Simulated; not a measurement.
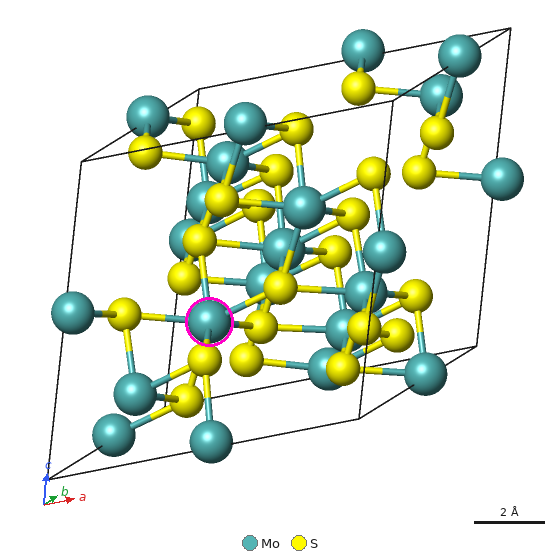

Ball-and-stick model, viewed slightly off an axis. The supercell is outlined; an atom on or near a face, edge or corner is repeated at each equivalent position. The host is MoS2, in a cell of 36 sites, and the cell carries a charge of +1. A ring marks the defect's site.

**Describe the defect.**

An interstitial molybdenum atom. It is bonded to six S in a trigonal prismatic arrangement at about 2.5 Å. Not all metal-metal contacts are counted.

All computed values are from DFT PBE+D3(BJ), scalar-relativistic, plane waves, PAW. Settings: 420 eV cutoff, a 2×2×2 k-point grid, Gaussian smearing of 0.01 eV, collinear spins.

**Is the defect spin-polarised?**

Yes, 1.0 μB in the cell.

The atoms were relaxed in the host's cell with DFT PBE+D3(BJ), scalar-relativistic, plane waves, PAW.

Time and hardware: the PBE+D3(BJ) relaxation behind this (37 atoms in its input) needed 95 s of wall time on 4 threads of Intel Xeon Platinum 8488C (Sapphire Rapids), with a peak memory of 2.8 GiB. The machine was shared, so the time is rough. The program was a development build.
